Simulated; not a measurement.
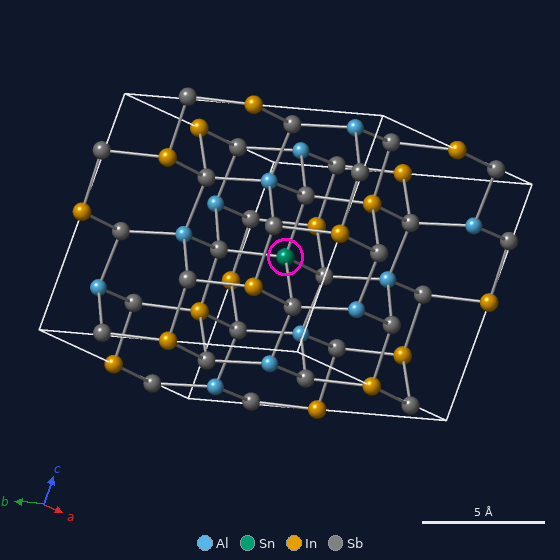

View from a general direction, drawn as a ball-and-stick model. Lines trace the edges of the supercell. The host is AlInSb2, in a cell of 32 sites, and the cell carries a charge of +1. A ring marks the defect's site.

> Where does the cell differ from the host, and how?

Tin on an indium site (a substitutional impurity). It is bonded to four Sb in a tetrahedral arrangement at about 2.9 Å.

The atoms were relaxed in the host's cell with DFT PBE, scalar-relativistic, plane waves, PAW.

Cost: the PBE relaxation behind this needed 93 s of wall time on 4 threads of Intel Xeon Platinum 8488C (Sapphire Rapids). Shared machine; development build.
